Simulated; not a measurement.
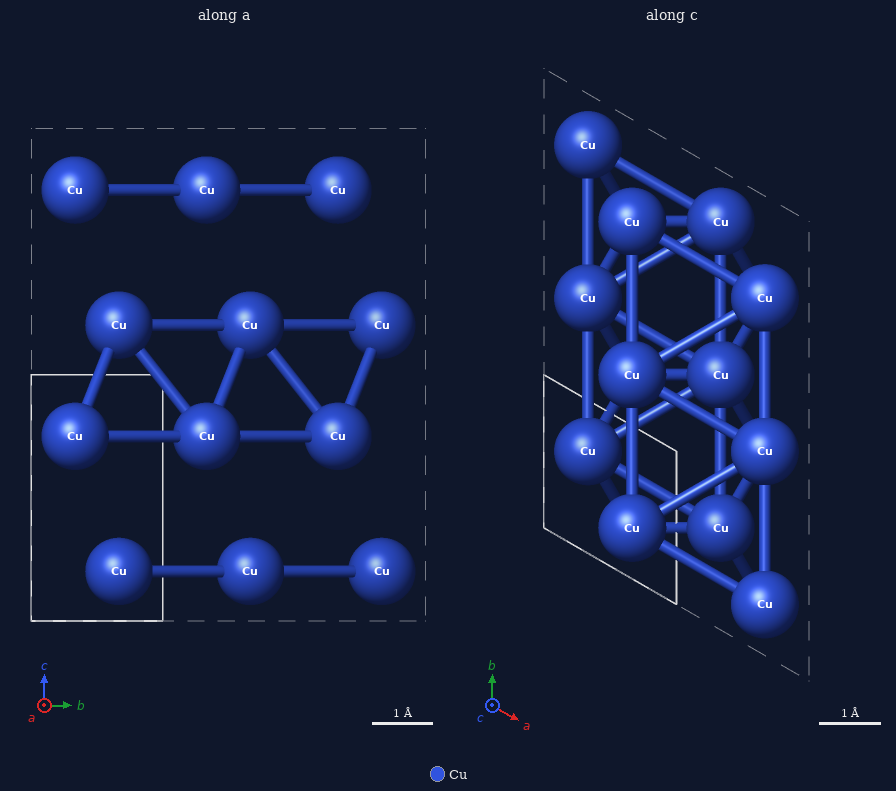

Crystal structure, ball-and-stick style, seen along the a axis and along the c axis. Solid lines give the simulation cell, repeated here 2×3×2 times.

Input for the calculation:
```yaml
crystal:
  lattice:
    - [2.5340966698, 0.0, 0.0]
    - [-1.2670483349, 2.1945920917, 0.0]
    - [0.0, 0.0, 4.112571]
  atoms:
    - { symbol: Cu, position: [0.3333333333, 0.6666666667, 0.2013686207] }
    - { symbol: Cu, position: [0.6666666667, 0.3333333333, 0.75] }
basis:
  ecutwfc: 420
kpoints:
  mp_grid: { grid: [24, 24, 12] }
hamiltonian:
  xc: pbesol
scf:
  occupations: { method: gaussian, width: 0.15 }
output:
  forces: true
  stress: true
  eigenvalues: true
```
Run as:
```sh
dft run input.yaml --threads 1 --pin off --max-ram 2560MiB --backend cpu --events-out ev --progress --plain --runs-dir out
```

Setup: DFT PBEsol, scalar-relativistic, plane waves, PAW; 420 eV cutoff, a 24×24×12 sampling of the Brillouin zone, Gaussian smearing of 0.15 eV, no spin polarisation.

> Is it conducting or gapped at this level?

No gap: in this calculation bands cross the Fermi level.

> How far is the cell from zero pressure?

The computed pressure is 2.9 GPa (compressed: it would expand). The stress isn't hydrostatic: its largest component is 6.7 GPa in size.

Provenance: a structure listed in the Materials Project. The cell was then strained or its atoms displaced on purpose. An electronic-structure calculation with the program was run on it.

At this level of theory the run's own cell isn't at rest (forces up to 1.7 eV/Å), so its distances can differ from those at equilibrium, the more so the softer the solid.

The PBEsol single point behind this (2 atoms in its input) took 35 s (wall time) on one thread of Intel Xeon at 2.5 GHz (Skylake/Cascade Lake), with a peak memory of 0.56 GiB. The host was shared with other jobs. The program was a development build.
